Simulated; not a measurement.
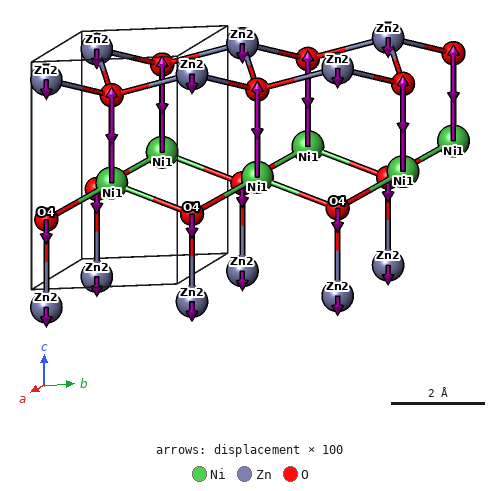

This is a relaxation of solid ZnNiO2 (a generated structure, set up in P3m1) (coarse preliminary run). The starting structure is drawn; purple arrows show the displacements (the part carried along by the change of the cell is left out), 100 times their true length.

Style: ball-and-stick. Shown: the cell of the calculation, repeated 2 × 3 × 1 with one cell outlined, slightly off an axis.

Case: Mg → Ni on all its sites, cell and atoms relaxed.

Computed with DFT PBE, scalar-relativistic, plane waves, PAW.

Input file:
```yaml
crystal:
  lattice:
    - [3.2078456851, 0.0, 0.0]
    - [-1.6039228425, 2.7780758548, 0.0]
    - [0.0, 0.0, 5.0599598632]
  atoms:
    - { symbol: Ni, position: [0.3333333333, 0.6666666667, 0.4968292541], spin: 1.63 }
    - { symbol: Zn, position: [0.6666666667, 0.3333333333, 0.0037547932] }
    - { symbol: O, position: [0.3333333333, 0.6666666667, 0.8823851872] }
    - { symbol: O, position: [0.6666666667, 0.3333333333, 0.3890307655], spin: 0.31 }
basis:
  ecutwfc: 420
kpoints:
  mp_grid: { grid: [6, 6, 4] }
hamiltonian:
  xc: pbe
scf:
  occupations: { method: gaussian, width: 0.1 }
output:
  forces: true
  stress: true
  eigenvalues: true
  populations: true
magnetization:
  spin_polarized: true
relax:
  adjacent_minimum: "off"
  f_tol: 0.05
  max_steps: 60
  cell: { stress_tol: 0.5 }
```

Run as
```bash
dft run input.yaml --threads 1 --pin off --max-ram 2560MiB --backend cpu --events-out ev --progress --plain --runs-dir out
```

Question: Which element moves most?

Answer: Nickel: up to 0.022 Å, against 0.011 Å for oxygen.

Question: Describe the change and its energy.

Answer: The largest move relative to the cell is that of Ni1, 0.022 Å along +c. Largest moves by element: Ni 0.022 Å, O 0.011 Å, Zn 0.005 Å. The drawn cell changes as follows: a = b 3.208 → 3.241 Å (+1.0 %), c 5.060 → 5.243 Å (+3.6 %); the volume changes by +5.7 %. Near-neighbour distances that change, for instance: Zn2–O4 1.949 → 2.019 Å, Ni1–O3 1.951 → 1.988 Å, Ni1–O4 1.931 → 1.962 Å, Zn2–O3 1.951 → 1.978 Å. The space group stays P3m1 (No. 156). After 4 accepted moves (6 points after the start) the energy has fallen by 18.7 meV per atom. The largest force component goes from 0.27 to 0.0078 eV/Å. Pressure: 8.58 GPa at the start and 0.06 GPa at the end. At 2 points the geometry stayed and the basis and grid were re-selected for the new cell (energy shift of 3.4 meV per atom at most each time).

Run time: the PBE cell relaxation behind this (4 atoms in its input) took 61 s of wall time on one thread of Intel Xeon Platinum 8259CL (Skylake/Cascade Lake), with a peak memory of 0.46 GiB. The host was shared, and the program was a development build.
